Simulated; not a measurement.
**Geometry relaxation of Al2Ru (part 2 of 2)**

The same run, continued: Al2Ru (slab, 12 atoms in the cell); DFT PBE, scalar-relativistic, plane waves, PAW, no spin polarisation; cutoff 420 eV, 7×7×1 k-mesh, Gaussian smearing of 0.05 eV. The structure derives from a Materials Project entry. The input holds or restrains some coordinates. It belongs to a series of runs on one base structure; here: clean slab, lower half held.

Geometry of the input (Å; fractional positions):
```
4.6716  0.0000  0.0000
-2.2688  4.0837  0.0000
0.0000  0.0000  23.6266
Al 0.1710  0.3290  0.3598
Al 0.8290  0.6710  0.3598
Ru 0.5000  0.0000  0.3598
Al 0.3290  0.6710  0.4533
Al 0.6710  0.3290  0.4533
Ru 0.0000  0.0000  0.4533
Al 0.6710  0.8290  0.5467
Al 0.3290  0.1710  0.5467
Ru -0.0000  0.5000  0.5467
Al 0.8290  0.1710  0.6402
Al 0.1710  0.8290  0.6402
Ru 0.5000  0.5000  0.6402
```

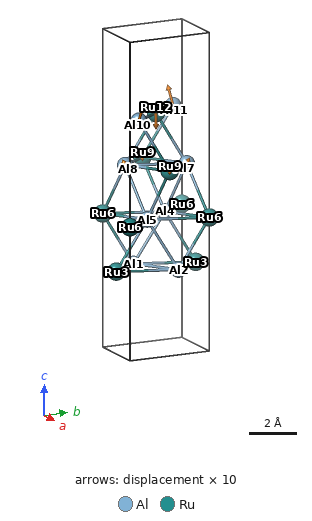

The starting structure with the displacements as orange arrows, magnified 10 times (ball-and-stick view of the cell of the calculation, with the vacuum cut short, seen slightly off an axis). The energy falls by 0.113 eV per cell of the calculation in 4 geometry steps. The largest force component left free by the constraints goes from 1.2 to 0.0011 eV/Å. The largest moves, 0.094 Å, are those of Al10 and Al11. Largest moves by element: Al 0.094 Å, Ru 0.074 Å. The cell doesn't change. Among the contacts that change: Ru9–Al10 2.586 → 2.667 Å, Al7–Ru12 2.586 → 2.510 Å, Al10–Al11 2.689 → 2.758 Å, Al7–Al10 2.614 → 2.668 Å. (Atoms are counted from 1 in the order of the input.)

```
WARN: The output density's exchange-correlation potential varies sharply where the density is thin. Do not read a vacuum level from v_tot or v_xc, or from such a field of the output density. On a cell that repeats whose density bears no net charge and no dipole along the vacuum's axis use v_es (v_loc + v_h of the components); under efield.dipole_correction with no amplitude use v_es + v_field, which holds any external_charges[].barrier, or the levels of the report's work_function block, which leave it out; under a non-zero efield.amplitude the vacuum is tilted and has no level; on a cell that repeats and bears such a dipole with no correction it is tilted too, and efield.dipole_correction with no amplitude gives each side of its ramp a level where efield: is served; in a cell that repeats whose density bears a net charge (total_charge, or a fill off its count) it is curved and has none; of a slab under crystal.periodic whose density bears no net charge use v_es, which has a level on each side, short of where the two are joined; of another it falls or rises all the way out and has none; of a slab beside external_charges read slab_vacuum_level instead, which it has where they leave it neutral. The grid or the basis barely resolves most such structure, and the values can differ between equally converged runs; as a rule a tighter scf.convergence.dr2_threshold does not remove it. Where the density itself ripples (under the LDA too) a higher basis.ecutwfc lessens it. The files hold the spikes' plane waves up to the density's cutoff. Files: v_tot_of_output_density and the like, and their columns of v_z.tsv (output.write_potential); v_xc_of_output_density and the like, and their columns of v_comp_z.tsv (output.write_potential_components). Measured: with its Gaussian average of σ = 0.25 Å subtracted twice, the exchange-correlation potential is over 0.1 eV at 1 of the grid points where the equally averaged density (valence and model cores) is under 1e-3 e/Å³, and 0.102 eV at the most among them, at an averaged density of 1.6e-8 e/Å³. The input density's (outcome.potential() and, of a run that writes arrays, v_tot and v_xc) is over 0.1 eV, so measured, at 131 points of its own thin density, 0.131 eV at the most. See output.write_potential in the manual, Limitations
SCF converged after 6 iterations
Free energy (F): -27818.504244 eV
Harris-Foulkes:  -27818.504244 eV  (|F-HF|=7.15e-8)
Internal energy: -27818.494950 eV  (E = F + TS)
E sigma→0 (E₀):  -27818.499597 eV
Entropy (-TS):   -0.009294 eV (-0.775 meV/atom)
Fermi energy:    2.278050 eV
Dipole field:    D = -0.003393 V/Å  (p = -0.008452 e·Å, saw-weighted, corrected)
Work function:   Φ+ = 4.5143 eV   Φ− = 4.4341 eV
Levels:          The Fermi level and band energies are counted from a zero that moves with the ramp; work functions are not
--- Per-component energies (eV) ---
  E_band       = -1556.264922
  E_kinetic    = 2250.414758
  E_local      = -66650.873617  (includes V_loc(G=0)·N_el)
  E_nonlocal   = 1459.656280
  E_hartree    = 31747.438911
  E_xc         = -1080.414619
  E_vxc        = -1188.570115  (∫ρ·V_xc dr)
  E_paw        = -17585.979304  (= ΣΔE_a)
  E_vpaw       = -921.759029  (= ΣTr[D̂ρ^β])
  E_aug_tail   = -0.000741  (compensation charges beyond the density's cutoff)
  E_efield     = 0.000014  (sawtooth field / dipole correction)
  E_vefield    = -0.002640  (∫n·V_field dr)
  E_ewald      = 22041.263367
  E_smearing   = -0.009294  (= −TS)
  E_closure    = -0.000000  (closes the sum)
  Σ components = -27818.504244   (vs F -27818.504244, Δ=0.00e0)
--- Forces (eV/Å), atoms counted from 1 ---
  atom   1  Al    -0.24925737    -0.12337696    -0.52233023
  atom   2  Al     0.24925737     0.12337696    -0.52233023
  atom   3  Ru     0.00000000     0.00000000     1.01394636
  atom   4  Al     0.00704671     0.07295357    -0.06013383
  atom   5  Al    -0.00704671    -0.07295357    -0.06013383
  atom   6  Ru     0.00000000     0.00000000     0.15287930
  atom   7  Al     0.00047151    -0.00046229     0.00004220
  atom   8  Al    -0.00047151     0.00046229     0.00004220
  atom   9  Ru     0.00000000     0.00000000    -0.00072578
  atom  10  Al    -0.00110443    -0.00060951    -0.00074950
  atom  11  Al     0.00110443     0.00060951    -0.00074950
  atom  12  Ru     0.00000000     0.00000000     0.00021648
  max |Σ_I F_I| component: 2.64e-5 eV/Å
--- Band table (eV; the first three rows and the last of 25) ---
  k-point 0: bands = ["-69.7904", "-69.7075", "-69.6352", "-69.5638", "-39.8723", "-39.8329", "-39.8028", "-39.7737", "-39.7463", "-39.7137", "-39.6900", "-39.6750", "-39.6407", "-39.6165", "-39.5898", "-39.5881", "-7.7083", "-6.5715", "-5.0240", "-3.6386", "-2.1119", "-2.0054", "-1.6966", "-1.4005", "-0.9586", "-0.8856", "-0.6013", "-0.5609", "-0.4798", "-0.2474", "-0.1026", "0.0023", "0.0936", "0.2456", "0.3756", "0.6025", "0.9245", "0.9952", "1.2571", "1.4627", "1.5768", "1.8700", "2.6971", "2.7832", "3.4659", "3.5262", "4.7452", "4.9569", "5.0081", "5.2284", "5.4021", "5.4422", "5.5397", "5.9263", "5.9478", "5.9517"]
  k-point 1: bands = ["-69.7904", "-69.7075", "-69.6352", "-69.5638", "-39.8725", "-39.8341", "-39.8032", "-39.7720", "-39.7465", "-39.7140", "-39.6900", "-39.6752", "-39.6407", "-39.6165", "-39.5898", "-39.5883", "-7.5166", "-6.3927", "-4.8650", "-3.5192", "-2.5871", "-1.9842", "-1.8760", "-1.6405", "-1.3092", "-1.2420", "-0.6661", "-0.3935", "-0.2187", "-0.1876", "-0.0821", "-0.0007", "0.1726", "0.4905", "0.7415", "0.7917", "0.8144", "0.9993", "1.3157", "1.4770", "1.5791", "1.5843", "2.5049", "2.5096", "2.6635", "2.7387", "4.1267", "4.5511", "5.0303", "5.0973", "5.1688", "5.3614", "5.5690", "5.9084", "6.1922", "6.2615"]
  k-point 2: bands = ["-69.7903", "-69.7075", "-69.6352", "-69.5638", "-39.8728", "-39.8368", "-39.8038", "-39.7684", "-39.7470", "-39.7147", "-39.6899", "-39.6757", "-39.6409", "-39.6165", "-39.5900", "-39.5887", "-6.9579", "-5.8858", "-4.4386", "-3.6413", "-3.2321", "-2.7544", "-2.0748", "-1.8071", "-1.3734", "-1.2513", "-0.8581", "-0.4334", "-0.3791", "-0.3340", "0.1960", "0.2244", "0.2666", "0.4436", "0.6668", "0.8719", "0.9385", "0.9462", "1.2980", "1.4084", "1.5320", "1.5393", "1.8582", "1.9156", "1.9879", "2.3680", "3.7195", "4.1727", "4.3420", "4.5087", "4.5299", "5.5463", "5.6854", "6.2074", "6.6660", "6.7583"]
  k-point 24: bands = ["-69.7903", "-69.7074", "-69.6353", "-69.5638", "-39.8732", "-39.8356", "-39.8049", "-39.7734", "-39.7491", "-39.7143", "-39.6871", "-39.6755", "-39.6416", "-39.6129", "-39.5907", "-39.5886", "-6.4100", "-5.3111", "-4.4373", "-3.8735", "-3.6487", "-2.9116", "-2.1767", "-1.7987", "-1.5328", "-1.3755", "-0.8563", "-0.5427", "-0.3917", "-0.2350", "-0.0868", "0.1479", "0.2767", "0.3859", "0.4650", "0.6220", "0.7234", "0.7897", "0.9381", "1.0439", "1.3774", "1.5931", "1.8283", "1.9159", "2.2941", "2.3790", "3.4492", "3.5812", "4.1655", "4.8644", "5.2524", "5.7034", "5.9423", "6.1724", "6.4147", "6.7609"]
--- Relaxed structure (5 steps of the walk, 5 accepted, 0 SCFs on fresh bases) ---
  F+E_penalty+E_count = -27818.50424406 eV   max|allowed force component| = 1.104e-3 eV/Å
  atoms:
    - { symbol: Al, position: [0.17098833360000001, 0.32901166640000007, 0.35976467920000005] }
    - { symbol: Al, position: [0.8290116664, 0.6709883336000001, 0.35976467920000005] }
    - { symbol: Ru, position: [0.5, 0.0, 0.35976467920000005] }
    - { symbol: Al, position: [0.32901166640000007, 0.6709883336000001, 0.45325489310000006] }
    - { symbol: Al, position: [0.6709883336, 0.32901166640000007, 0.45325489310000006] }
    - { symbol: Ru, position: [0.0, 0.0, 0.45325489310000006] }
    - { symbol: Al, position: [0.672572291936109, 0.8324419956683315, 0.5477974517969494] }
    - { symbol: Al, position: [0.327427708063891, 0.16755800433166856, 0.5477974517969494] }
    - { symbol: Ru, position: [0.0, 0.5, 0.546006504674078] }
    - { symbol: Al, position: [0.837383699812422, 0.17526709081549588, 0.6439452252419903] }
    - { symbol: Al, position: [0.16261630018757803, 0.8247329091845041, 0.6439452252419903] }
    - { symbol: Ru, position: [0.5, 0.5, 0.6371073478457973] }
```

### Trajectory as extended XYZ (Å, eV, eV/Å), 5 frames, from step=1 to step=5
```
12
Lattice="4.6716 0.0000 0.0000 -2.2688 4.0837 0.0000 0.0000 0.0000 23.6266" Properties=species:S:1:pos:R:3:forces:R:3 step=1 energy=-27818.39156
Al    0.0523    1.3436    8.5000   -0.2476  -0.1275  -0.6135
Al    2.3505    2.7401    8.5000    0.2476   0.1275  -0.6135
Ru    2.3358    0.0000    8.5000    0.0000   0.0000   1.1981
Al    0.0147    2.7401   10.7089   -0.0236   0.0834  -0.2084
Al    2.3881    1.3436   10.7089    0.0236  -0.0834  -0.2084
Ru    0.0000    0.0000   10.7089    0.0000   0.0000   0.3000
Al    1.2537    3.3854   12.9177    0.0236  -0.0834   0.2084
Al    1.1491    0.6983   12.9177   -0.0236   0.0834   0.2084
Ru   -1.1344    2.0418   12.9177    0.0000   0.0000  -0.3000
Al    3.4849    0.6983   15.1266    0.2476   0.1275   0.6135
Al   -1.0821    3.3854   15.1266   -0.2476  -0.1275   0.6135
Ru    1.2014    2.0418   15.1266    0.0000   0.0000  -1.1981
12
Lattice="4.6716 0.0000 0.0000 -2.2688 4.0837 0.0000 0.0000 0.0000 23.6266" Properties=species:S:1:pos:R:3:forces:R:3 step=2 energy=-27818.45136
Al    0.0523    1.3436    8.5000   -0.2523  -0.1259  -0.5292
Al    2.3505    2.7401    8.5000    0.2523   0.1259  -0.5292
Ru    2.3358    0.0000    8.5000    0.0000   0.0000   1.0072
Al    0.0147    2.7401   10.7089   -0.0690   0.0414  -0.0251
Al    2.3881    1.3436   10.7089    0.0690  -0.0414  -0.0251
Ru    0.0000    0.0000   10.7089    0.0000   0.0000   0.0941
Al    1.2547    3.4063   12.9215   -0.0200   0.0308   0.0485
Al    1.1481    0.6773   12.9215    0.0200  -0.0308   0.0485
Ru   -1.1344    2.0418   12.9349    0.0000   0.0000  -0.7132
Al    3.5075    0.7089   15.2236    0.0606   0.0076  -0.1677
Al   -1.1047    3.3747   15.2236   -0.0606  -0.0076  -0.1677
Ru    1.2014    2.0418   14.9748    0.0000   0.0000   0.9600
12
Lattice="4.6716 0.0000 0.0000 -2.2688 4.0837 0.0000 0.0000 0.0000 23.6266" Properties=species:S:1:pos:R:3:forces:R:3 step=3 energy=-27818.50287
Al    0.0523    1.3436    8.5000   -0.2491  -0.1235  -0.5261
Al    2.3505    2.7401    8.5000    0.2491   0.1235  -0.5261
Ru    2.3358    0.0000    8.5000    0.0000   0.0000   1.0171
Al    0.0147    2.7401   10.7089   -0.0043   0.0706  -0.0734
Al    2.3881    1.3436   10.7089    0.0043  -0.0706  -0.0734
Ru    0.0000    0.0000   10.7089    0.0000   0.0000   0.1353
Al    1.2542    3.3979   12.9367   -0.0042   0.0203  -0.0004
Al    1.1486    0.6857   12.9367    0.0042  -0.0203  -0.0004
Ru   -1.1344    2.0418   12.9024    0.0000   0.0000  -0.0906
Al    3.5094    0.7111   15.2054    0.0412   0.0414   0.0104
Al   -1.1066    3.3726   15.2054   -0.0412  -0.0414   0.0104
Ru    1.2014    2.0418   15.0393    0.0000   0.0000   0.1155
12
Lattice="4.6716 0.0000 0.0000 -2.2688 4.0837 0.0000 0.0000 0.0000 23.6266" Properties=species:S:1:pos:R:3:forces:R:3 step=4 energy=-27818.50354
Al    0.0523    1.3436    8.5000   -0.2496  -0.1229  -0.5201
Al    2.3505    2.7401    8.5000    0.2496   0.1229  -0.5201
Ru    2.3358    0.0000    8.5000    0.0000   0.0000   1.0114
Al    0.0147    2.7401   10.7089    0.0108   0.0725  -0.0444
Al    2.3881    1.3436   10.7089   -0.0108  -0.0725  -0.0444
Ru    0.0000    0.0000   10.7089    0.0000   0.0000   0.1670
Al    1.2527    3.4010   12.9463    0.0037  -0.0150   0.0010
Al    1.1502    0.6826   12.9463   -0.0037   0.0150   0.0010
Ru   -1.1344    2.0418   12.9018    0.0000   0.0000   0.0036
Al    3.5198    0.7204   15.2209   -0.0486  -0.0497  -0.0146
Al   -1.1170    3.3633   15.2209    0.0486   0.0497  -0.0146
Ru    1.2014    2.0418   15.0581    0.0000   0.0000  -0.0258
12
Lattice="4.6716 0.0000 0.0000 -2.2688 4.0837 0.0000 0.0000 0.0000 23.6266" Properties=species:S:1:pos:R:3:forces:R:3 step=5 energy=-27818.50424
Al    0.0523    1.3436    8.5000   -0.2493  -0.1234  -0.5223
Al    2.3505    2.7401    8.5000    0.2493   0.1234  -0.5223
Ru    2.3358    0.0000    8.5000    0.0000   0.0000   1.0139
Al    0.0147    2.7401   10.7089    0.0070   0.0730  -0.0601
Al    2.3881    1.3436   10.7089   -0.0070  -0.0730  -0.0601
Ru    0.0000    0.0000   10.7089    0.0000   0.0000   0.1529
Al    1.2534    3.3994   12.9426    0.0005  -0.0005   0.0000
Al    1.1495    0.6843   12.9426   -0.0005   0.0005   0.0000
Ru   -1.1344    2.0418   12.9003    0.0000   0.0000  -0.0007
Al    3.5143    0.7157   15.2142   -0.0011  -0.0006  -0.0007
Al   -1.1115    3.3679   15.2142    0.0011   0.0006  -0.0007
Ru    1.2014    2.0418   15.0527    0.0000   0.0000   0.0002
```

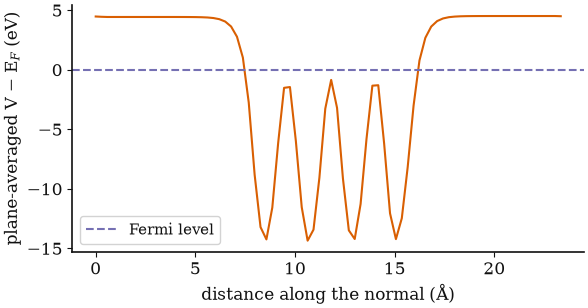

Plane average of the electrostatic potential energy of an electron across the cell, from the Fermi level. The vacuum level lies 4.51 eV above the Fermi level on the upper side and 4.43 eV on the lower.

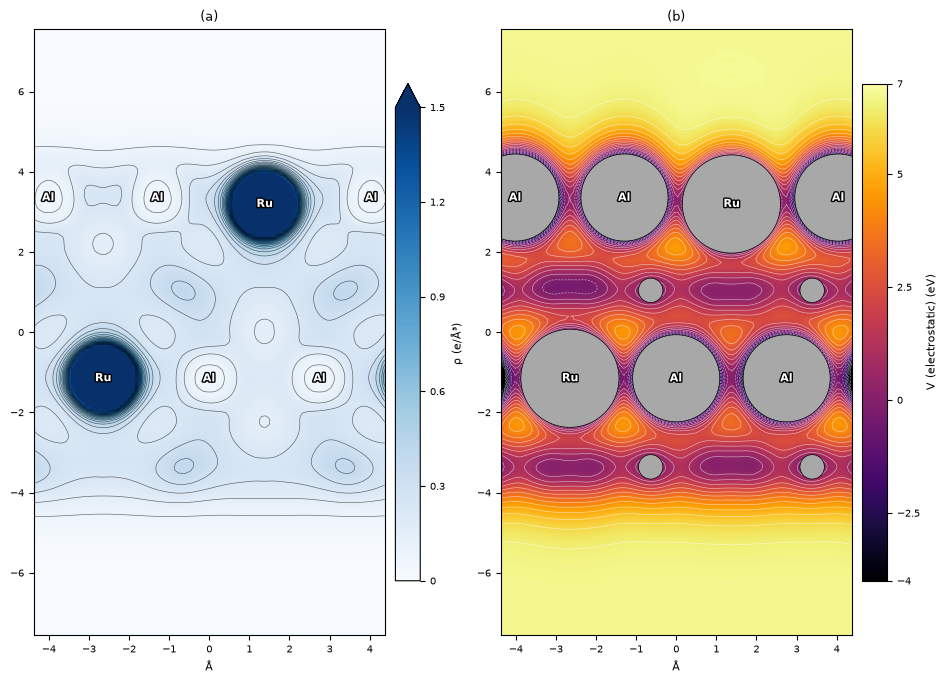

(a) valence pseudo-density; (b) electrostatic potential (local pseudopotential plus Hartree) felt by an electron on the (110) plane of the calculation cell, a cut from vacuum to vacuum. Grey discs, where drawn, cover atomic cores. Atoms in the plane: Al and Ru. Al–Ru (2.65 Å): ρ at the midpoint is about 0.33 e/Å³. Al–Al (2.72 Å): ρ is about 0.23 e/Å³ halfway. The density dies away to nearly zero in the vacuum. The fields are those of the smooth PAW valence density.

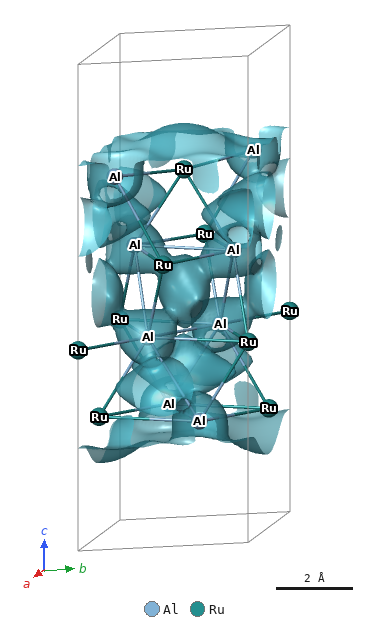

Isosurface of the valence pseudo-density at 0.2 e/Å³ (cyan), seen slightly off an axis. Sticks mark near contacts. At this value the density is joined into sheets; it holds about 90 % of the electrons treated as valence (semicore included). On the grid the lowest density along these lines, outside the cores, is 0.32 e/Å³ (Al–Ru, 2.51 Å), 0.24 e/Å³ (Al–Al, 2.61 Å), 0.29 e/Å³ (Al–Ru, 2.57 Å) and 0.26 e/Å³ (Al–Ru, 2.65 Å).

A run of the PBE relaxation behind this (12 atoms in its input) took 12 min of wall time on one thread of Intel Xeon at 2.5 GHz (Skylake/Cascade Lake), with a peak memory of 0.85 GiB. Launch command: `dft run input.yaml --threads 1 --pin off --max-ram 2560MiB --backend cpu --events-out ev --progress --plain --runs-dir out`. The host was shared with other jobs. The program was a development build.
